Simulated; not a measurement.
## Electronic structure of CrB in real space

The calculation's input:

```
crystal:
  lattice:
    - [1.4845, -3.929, 0.0]
    - [1.4845, 3.929, 0.0]
    - [0.0, 0.0, 2.932]
  atoms:
    - { symbol: Cr, position: [0.8555, 0.1445, 0.25], spin: 3.0 }
    - { symbol: Cr, position: [0.1445, 0.8555, 0.75], spin: 3.0 }
    - { symbol: B, position: [0.565, 0.435, 0.25] }
    - { symbol: B, position: [0.435, 0.565, 0.75] }
magnetization:
  spin_polarized: true
kpoints:
  mp_grid: { grid: [10, 10, 10] }
scf:
  occupations: { method: fermi_dirac, width: 0.1 }
  lower_state_search: "off"
hamiltonian:
  xc: pbe
  pseudopotentials: { kind: paw }
output:
  forces: true
  stress: true
  eigenvalues: true
  populations: true
  dos: { projected: true, de: 0.1, e_range: [-8, 5] }
  write_density: true
  write_potential: true
  elf: true
  volumetric_format: npy
```

Launched as:

```sh
dft run input.yaml --threads 2 --pin off --max-ram 6144MiB --backend cpu --events-out ev --progress --plain --runs-dir out
```

Below, planes, directions and counts refer to the conventional cell (a = 2.97 Å, b = 7.86 Å, c = 2.93 Å, α = 90.00°, β = 90.00°, γ = 90.00°).

Space group Cmcm; computed pressure about −6 GPa in this cell; the program warned that a starting moment wasn't kept; spin-polarised, but the moments vanished.

Method: DFT, PBE, PAW with the program's default frozen-core files, scalar-relativistic.

Core electrons are frozen (PAW), and the valence fields are smoothed inside the atomic spheres.

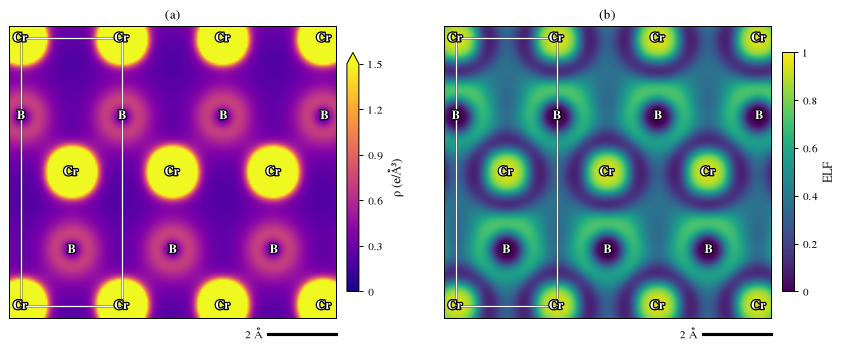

Figure 1. (a) valence pseudo-density; (b) ELF on the (001) plane of the conventional cell.

Question: Read the bonding off the picture.

Answer:
- The plane passes through Cr and B nuclei.
- Cr–B (2.28 Å): ρ at the midpoint is about 0.41 e/Å³; the ELF peaks at about 0.70 in the valence shell of B, 0.8 Å from its nucleus, and is about 0.30 at the midpoint.
- Between the atoms the lowest density in this plane is 0.21 e/Å³.
- The features right at Cr lie inside the PAW spheres, where the map follows smoothed inner orbitals and isn't to be read closely.

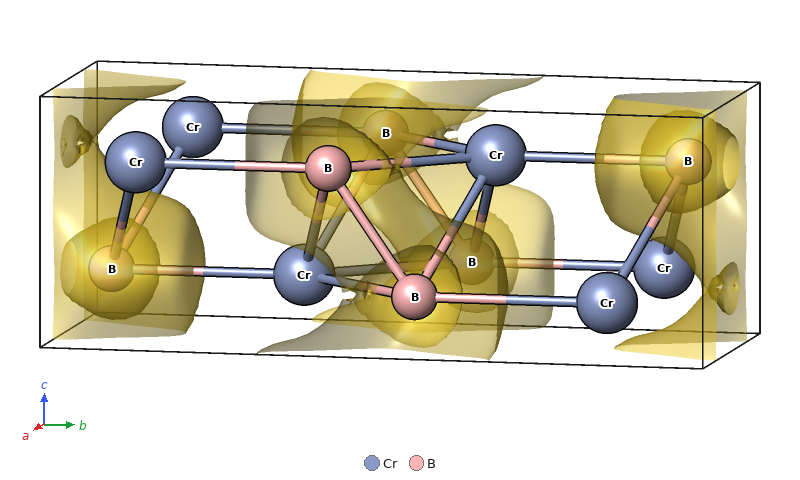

Figure 2. Isosurface of the ELF at 0.55 (yellow), seen slightly off an axis. Core shells and regions of very low density are left out. Sticks mark near contacts.

Question: Identify the bonds, lone pairs and shells in this picture.

Answer: At this value the surface marks out channels that run through the cell in one direction, counted in one cell of 8 atoms. Any copies at cell faces, edges or corners count once.


B–B (1.79 Å): the ELF peaks at about 0.80 between the atoms. Cr–B (2.18 Å): the ELF peaks at about 0.65 in the valence shell of B, 0.7 Å from its nucleus, and is about 0.30 at the midpoint.

Question: Metal or insulator at this level of theory?

Answer: It has no gap at the Fermi level at this level of theory.

The run behind this (4 atoms in its input) took 16 s (wall time) on 2 threads of Intel Xeon Platinum 8488C (Sapphire Rapids), with a peak memory of 0.54 GiB. The host was shared with other jobs. The program was a development build.
